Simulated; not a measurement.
Structure data:

```xyz
24
Lattice="3.8966 0.0000 0.0000 0.0000 3.8966 0.0000 0.0000 0.0000 23.9268" Properties=species:S:1:pos:R:3 pbc="T T T"
Ti    0.0000    1.9483    4.1174
Ti    1.9483    1.9483   10.0991
Ti    0.0000    1.9483    7.8460
Ti    0.0000    0.0000    1.8643
Al    0.0000    0.0000    9.8922
Al    0.0000    0.0000    5.9846
Al    1.9483    1.9483    5.9789
Al    1.9483    0.0000    8.0529
Al    1.9483    0.0000    3.9105
Al    1.9483    0.0000   11.9606
Al    1.9483    0.0000    0.0029
Al    1.9483    1.9483    2.0712
Ti    1.9483    0.0000   16.0808
Ti    0.0000    0.0000   22.0625
Ti    1.9483    0.0000   19.8095
Ti    1.9483    1.9483   13.8277
Al    1.9483    1.9483   21.8556
Al    1.9483    1.9483   17.9480
Al    0.0000    0.0000   17.9423
Al    0.0000    1.9483   20.0163
Al    0.0000    1.9483   15.8739
Al    0.0000    1.9483   23.9240
Al    0.0000    1.9483   11.9663
Al    0.0000    0.0000   14.0346
```

What would you see if this were drawn?

Composition: TiAl₂. The structure has I4_1/amd (No. 141) symmetry and a body-centred tetragonal lattice. Content of the cell: 8 Ti, 16 Al (Z = 8). Ti is coordinated by ten Al and two Ti (2.69 to 2.83 Å to Al, 2.98 Å to Ti). Al takes two kinds of site: 8e with six Ti and six Al (2.76 to 2.83 Å to Ti, 2.68 to 2.85 Å to Al); 8e with eight Al and four Ti in a cuboctahedral arrangement (2.76 to 2.85 Å to Al, 2.70 Å to Ti). The bonds build a three-dimensional framework.

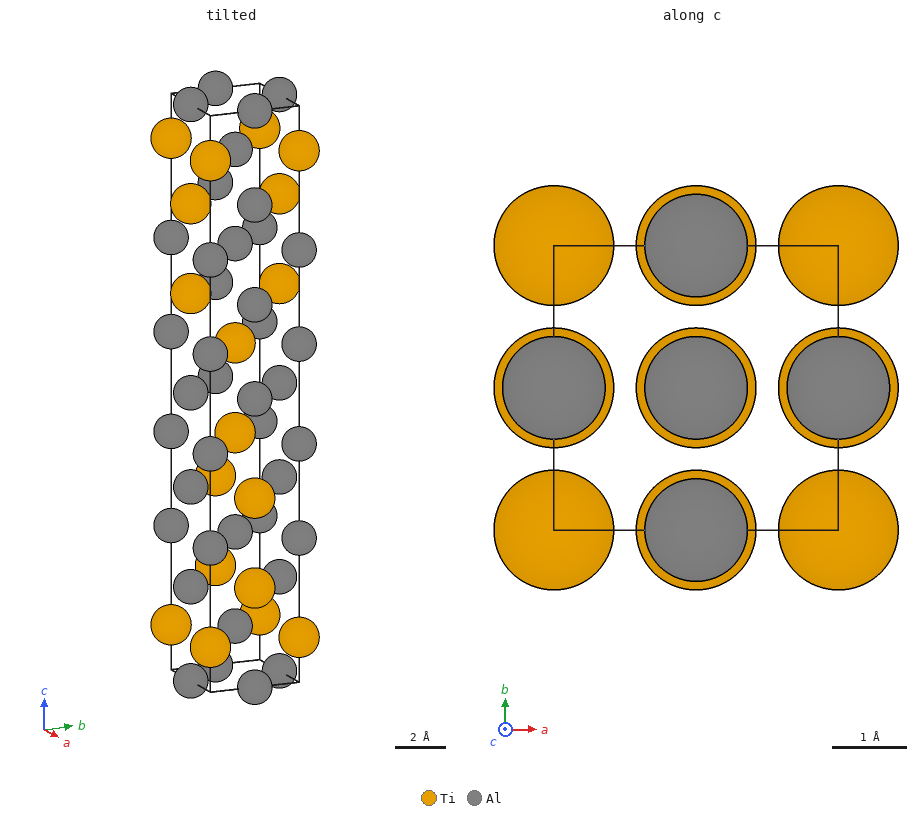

An orthographic spheres-only view of the structure, slightly off an axis and along the c axis. The parallelepiped is the conventional unit cell. Colours: titanium orange, aluminium grey.

It derives from a structure listed in the Materials Project. Earlier steps of the study, as a rule a relaxation of our own, may have changed the cell and positions, so they can lie some per cent off the listed ones. An electronic-structure calculation with the program was run on it.

The LDA single point behind this (12 atoms in its input) took 75 s of wall time on 4 threads of Intel Xeon at 2.5 GHz (Skylake/Cascade Lake), with a peak memory of 1.3 GiB. Launch command: `dft run input.yaml --threads 4 --pin off --max-ram 12288MiB --backend cpu --events-out ev --progress --plain --runs-dir out`. The host was shared, so the time is rough. The program was a development build.
